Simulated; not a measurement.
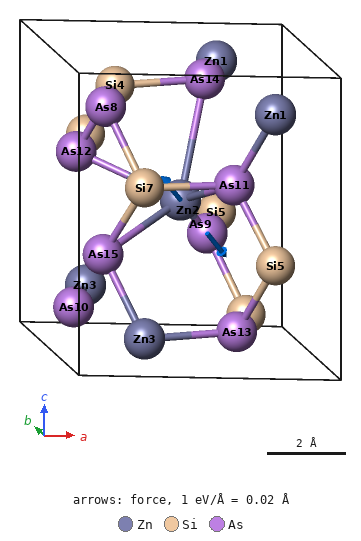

Starting geometry of a defect cell of composition Zn₃Si₄As₈ (cell charge −2) (started half-way along a vacancy jump, in the symmetry of that start) with the computed forces as blue arrows. Style: ball-and-stick. Shown: the cell of the calculation (origin shifted), slightly off an axis.

Theory: DFT PBE, scalar-relativistic, plane waves, PAW.

Input file:
```yaml
crystal:
  lattice:
    - [-2.8341815326, -2.8341815326, 5.5226722268]
    - [-2.8341815326, -2.8341815326, -5.5226722268]
    - [5.6683630652, -5.6683630652, 0.0]
  atoms:
    - { symbol: Zn, position: [0.5, 0.5, 0.5] }
    - { symbol: Zn, position: [0.25, 1.0, 0.125] }
    - { symbol: Zn, position: [0.0, 0.5, 0.75] }
    - { symbol: Si, position: [0.0, 0.0, 0.5] }
    - { symbol: Si, position: [0.5, 0.5, 0.0] }
    - { symbol: Si, position: [0.5, 0.0, 0.75] }
    - { symbol: Si, position: [0.0, 0.5, 0.25] }
    - { symbol: As, position: [0.8814286046, 0.6314286046, 0.4935713954] }
    - { symbol: As, position: [0.3814286046, 0.1314286046, 0.9935713954] }
    - { symbol: As, position: [0.8685713954, 0.1185713954, 0.7435713954] }
    - { symbol: As, position: [0.3685713954, 0.6185713954, 0.2435713954] }
    - { symbol: As, position: [0.8814286046, 0.1314286046, 0.2564286046] }
    - { symbol: As, position: [0.3814286046, 0.6314286046, 0.7564286046] }
    - { symbol: As, position: [0.3685713954, 0.1185713954, 0.5064286046] }
    - { symbol: As, position: [0.8685713954, 0.6185713954, 0.0064286046] }
total_charge: -2
basis:
  ecutwfc: 420
kpoints:
  mp_grid: { grid: [4, 4, 4] }
hamiltonian:
  xc: pbe
scf:
  occupations: { method: gaussian, width: 0.05 }
output:
  forces: true
  stress: true
  eigenvalues: true
  write_density: true
  write_potential: true
  elf: true
  volumetric_format: npy
relax:
  adjacent_minimum: "off"
  f_tol: 0.02
  max_steps: 60
  escape_saddle: false
```

Command:
```bash
dft run input.yaml --threads 4 --pin off --max-ram 9216MiB --backend cpu --events-out ev --progress --plain --runs-dir out
```

Is this structure relaxed? If not, where do the atoms go?

It isn't relaxed: the largest force vector, on Zn atoms, is 53.81 eV/Å. The final displacements have little in common with the starting forces (cosine between the two patterns −0.01). The largest move is that of Zn2, 1.74 Å along [−2 0 −1]. Largest moves by element: Zn 1.74 Å, As 0.33 Å, Si 0.21 Å. The cell doesn't change. Some distances before and after: Zn2–As10 4.253 → 2.548 Å, Zn2–As14 3.202 → 4.472 Å, Zn2–As11 3.105 → 4.373 Å, Zn2–As9 1.490 → 2.518 Å. New near contacts form: Zn2–As10 (4.25 → 2.55 Å). Bond angles that change, for instance: Zn2–As9–Si5 124.2° → 103.7°, Zn2–As9–Si6 124.2° → 105.7°, As9–Si6–As14 109.5° → 122.6°. The energy falls by 14.483 eV per cell of the calculation in 12 geometry steps. Largest force component: 54 eV/Å at the start, 0.0074 eV/Å at the end.

Limits of the set-up: the periodic images lie only 6.8 Å apart, so the values are limited by the cell's size; the cell is charged, on a uniform background, and energies carry no finite-size correction.

Time and hardware: the PBE relaxation behind this (15 atoms in its input) took 10 min on 4 threads of Arm Neoverse V2, with a peak memory of 1.7 GiB. The host was shared, so the time is rough. The program was a development build.
